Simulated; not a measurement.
## Electronic structure of BeZn$_{31}$O$_{32}$ (cell with a defect) in real space

BeZn$_{31}$O$_{32}$ (cell with a defect), 64 atoms, a = 10.16 Å, b = 10.16 Å, c = 10.16 Å, α = 99.62°, β = 112.05°, γ = 117.23°.

Method: DFT PBE, scalar-relativistic, plane waves, PAW.

Core electrons are frozen (PAW), and the valence fields are smoothed inside the atomic spheres.

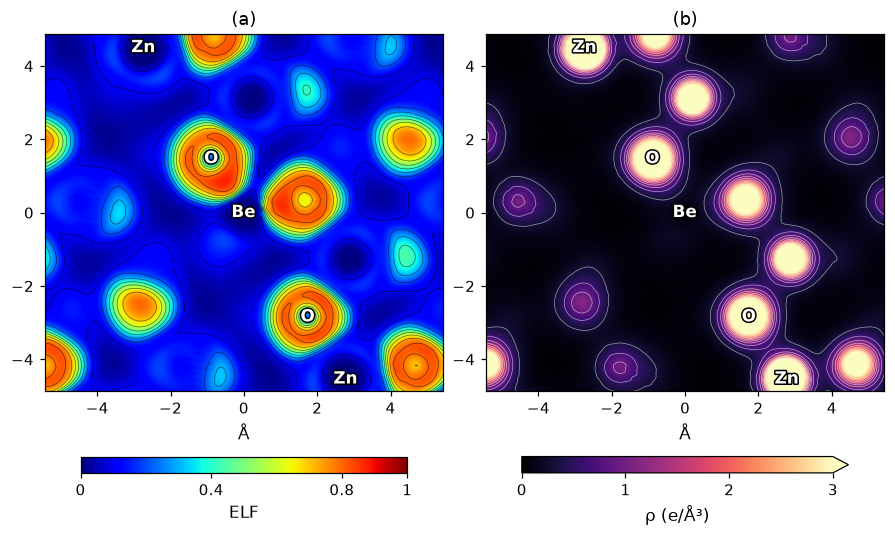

Figure 1. (a) ELF; (b) valence pseudo-density on the (11̄0) plane of the calculation cell.

### What do the fields say about this system?

The section cuts through Be, Zn and O sites.
Atoms just off the plane (Zn, 0.4 Å away and O, 0.3 Å away) can leave unmarked features too.
Be–O (1.72 Å): the density is about 0.78 e/Å³ at the midpoint; the ELF peaks at about 0.90 in the valence shell of O, 0.7 Å from its nucleus, and is about 0.85 at the midpoint.
Zn–O (1.99 Å): ρ is about 0.58 e/Å³ halfway; the ELF peaks at about 0.85 in the valence shell of O, 0.6 Å from its nucleus, and is about 0.25 at the midpoint; no shared electron pair shows on this line.
Between the atoms the lowest density in this plane is 0.01 e/Å³.

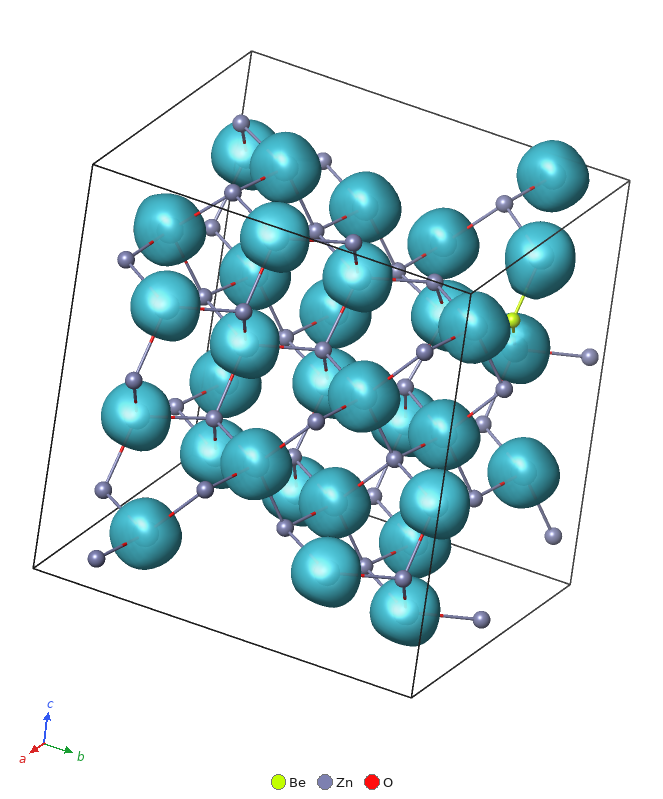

Figure 2. Isosurface of the electron localisation function at 0.65 (cyan), seen slightly off an axis. Core shells and regions of very low density are left out. Sticks mark near contacts.

### Identify the bonds, lone pairs and shells in this picture.

The ELF exceeds this value in 32 regions wrapped around O (the valence shell of each), counted in one cell of 64 atoms. Regions shared between cells count once.

### Does the calculation give a band gap?

It is gapped, with a Kohn–Sham gap of 1.7 eV at the computed k-points, an upper bound to the gap of this method.

Run time: the PBE relaxation behind this (64 atoms in its input) took 4.3 min of wall time on 8 threads of Arm Neoverse V2, with a peak memory of 5.1 GiB. Command: `dft run input.yaml --threads 8 --pin off --max-ram 16384MiB --backend cpu --events-out ev --progress --plain --runs-dir out`. The host was shared, so the time is rough. The program was a development build.
